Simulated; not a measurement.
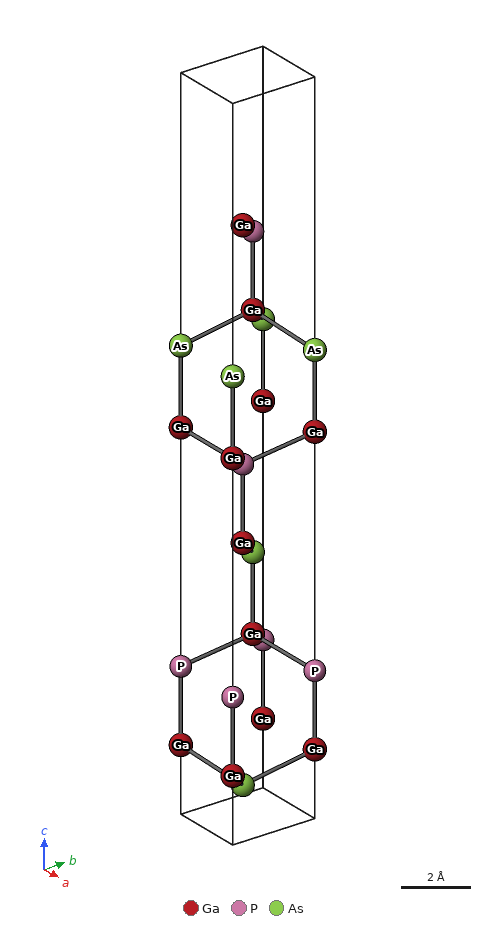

Drawn in the ball-and-stick manner and seen slightly off an axis. The wireframe shows the conventional unit cell.

Edges and angles: a = 3.93 Å, b = 3.93 Å, c = 22.25 Å, α = 90.00°, β = 90.00°, γ = 120.00°.

Contacts drawn as bonds: As–Ga up to 3.05 Å, Ga–P up to 2.98 Å (cut-off distances).

Q: What is the chemical formula?

A: Ga$_{2}$AsP. The cell holds 6 Ga, 3 As, 3 P, counting shared atoms by their share.

Q: Determine the space group.

A: P3m1 (No. 156).

Q: What is the coordination of P?

A: Four Ga in a tetrahedral arrangement at about 2.4 Å.

The structure was taken from a structure listed in the Materials Project. The crystal was then opened or pressed together across a cut. It went into a calculation with the program.

At this level of theory the run's own cell isn't at rest (forces up to 0.7 eV/Å), so its distances can differ from those at equilibrium, the more so the softer the solid.

Timing: the r2SCAN single point behind this (12 atoms in its input) took 21 s on 2 threads of AMD EPYC 9R45 (Zen 5), with a peak memory of 1.4 GiB. The host was shared, and the program was a development build.
